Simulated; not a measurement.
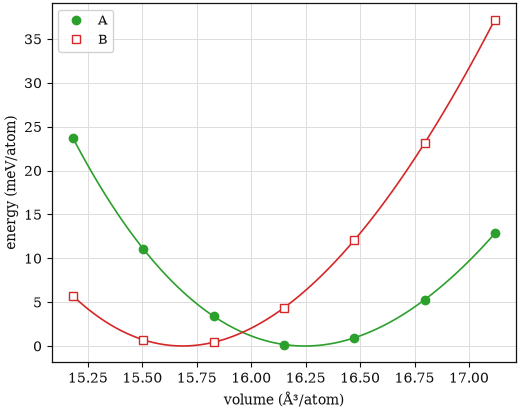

The figure compares two calculations of the energy against volume, each curve from its own zero. The first is for ScF₃, space group Pm-3m (No. 221).

The cell holds 4 atoms.

Calculation: all-electron LAPW DFT, no spin polarisation; energies at scaled volumes of the given cell, shape and fractions fixed, counted from the fit's minimum, third-order Birch-Murnaghan fit. Level: PBEsol.

k mesh 7×7×7; occupations Fermi–Dirac; smearing width 0.05 eV; potentials all electron LAPW, scalar relativistic; program settings basis error eV/atom 0.002.

In the second, the level changes from PBEsol to LDA.

> Which of A and B is the second calculation, and what did the change do?

B. The equilibrium volume falls from 16.25 to 15.69 Å³/atom (−3.4 %) and the bulk modulus rises from 96.3 to 106.5 GPa (+11 %).

V0 and the bulk modulus come from third-order Birch–Murnaghan fits.

Wall time of the runs with 4 atoms in the input: PBEsol equation of state, 58 s; LDA equation of state, 59 s. They ran on 2 threads of Arm Neoverse V1. The times give a sense of scale, and aren't a controlled comparison. The hosts were shared, and the program was a development build.
